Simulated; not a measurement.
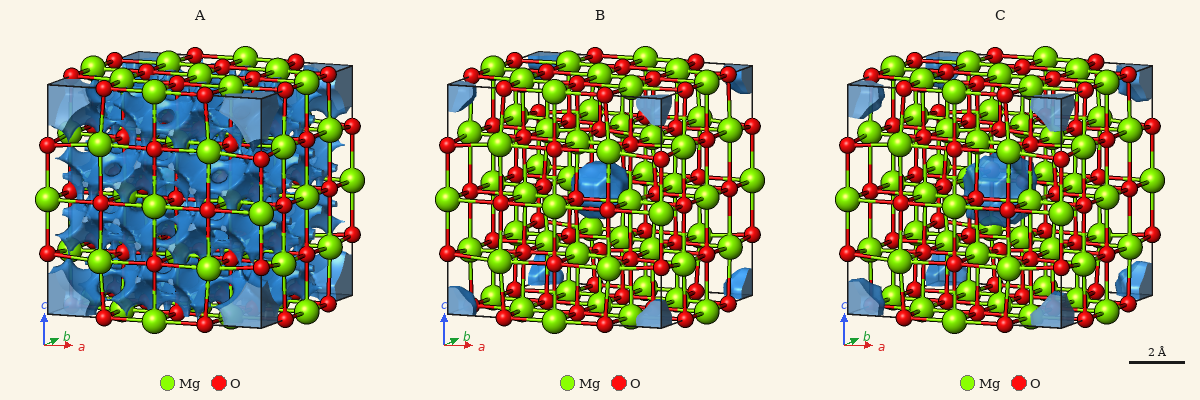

Three surfaces of the space that a probe's centre can reach in Mg15O16 in space group Im-3m, computed for probe radii of 0.10, 0.40, 0.60 Å, in shuffled order. Pale faces close the region where the drawn box cuts it.

Atoms are hard spheres with covalent radii (Cordero): Mg 1.41 Å, O 0.66 Å.

The cell is taken from the geometry relaxed in a fixed cell with the program, DFT PBE, scalar-relativistic, plane waves, PAW.

```
CELL_PARAMETERS angstrom
8.50718 0.00000 0.00000
0.00000 8.50718 0.00000
0.00000 0.00000 8.50718
ATOMIC_POSITIONS crystal
Mg 0.74488 0.50000 0.74488
Mg 0.75512 0.24488 0.00000
Mg 0.00000 0.50000 0.00000
Mg 0.00000 0.24488 0.24488
Mg 0.25512 0.50000 0.25512
Mg 0.75512 0.75512 0.00000
Mg 0.50000 0.50000 0.00000
Mg 0.74488 0.50000 0.25512
Mg 0.50000 0.25512 0.74488
Mg 0.74488 0.25512 0.50000
Mg 0.50000 0.00000 0.00000
Mg 0.75512 0.00000 0.24488
Mg 0.50000 0.74488 0.25512
Mg 0.24488 0.24488 0.00000
Mg 0.50000 0.25512 0.25512
O 0.73599 0.00000 0.00000
O 0.50000 0.50000 0.76401
O 0.50000 0.25000 0.00000
O 0.25000 0.00000 0.50000
O 0.75000 0.25000 0.25000
O 0.50000 0.00000 0.75000
O 0.50000 0.75000 0.00000
O 0.25000 0.50000 0.00000
O 0.50000 0.50000 0.23599
O 0.25000 0.25000 0.75000
O 0.00000 0.73599 0.00000
O 0.26401 0.00000 0.00000
O 0.50000 0.00000 0.25000
O 0.25000 0.75000 0.25000
O 0.00000 0.26401 0.00000
O 0.25000 0.25000 0.25000
Mg 0.24488 0.00000 0.24488
Mg 0.25512 0.74488 0.50000
Mg 0.50000 0.00000 0.50000
Mg 0.50000 0.74488 0.74488
Mg 0.75512 0.00000 0.75512
Mg 0.25512 0.25512 0.50000
Mg 0.00000 0.00000 0.50000
Mg 0.24488 0.00000 0.75512
Mg 0.00000 0.75512 0.24488
Mg 0.24488 0.75512 0.00000
Mg 0.00000 0.50000 0.50000
Mg 0.25512 0.50000 0.74488
Mg 0.00000 0.24488 0.75512
Mg 0.74488 0.74488 0.50000
Mg 0.00000 0.75512 0.75512
O 0.23599 0.50000 0.50000
O 0.00000 0.00000 0.26401
O 0.00000 0.75000 0.50000
O 0.75000 0.50000 0.00000
O 0.25000 0.75000 0.75000
O 0.00000 0.50000 0.25000
O 0.00000 0.25000 0.50000
O 0.75000 0.00000 0.50000
O 0.00000 0.00000 0.73599
O 0.75000 0.75000 0.25000
O 0.50000 0.23599 0.50000
O 0.76401 0.50000 0.50000
O 0.00000 0.50000 0.75000
O 0.75000 0.25000 0.75000
O 0.50000 0.76401 0.50000
O 0.75000 0.75000 0.75000
```

**Which panel belongs to which radius, and what does each show?**

A: 0.10 Å, a three-dimensional network, 21 % of the volume. C: 0.40 Å, isolated pockets that do not connect across cells, 3 % of the volume. B: 0.60 Å, isolated pockets that do not connect across cells, 1.6 % of the volume. The larger the probe, the smaller the space left to it.

Time and hardware: the PBE relaxation behind this (31 atoms in its input) took 18 s of wall time on 4 threads of Arm Neoverse V1, with a peak memory of 1.1 GiB. Launch command: `dft run input.yaml --threads 4 --pin off --max-ram 6144MiB --backend cpu --events-out ev --progress --plain --runs-dir out`. The host was shared with other jobs. The program was a development build.
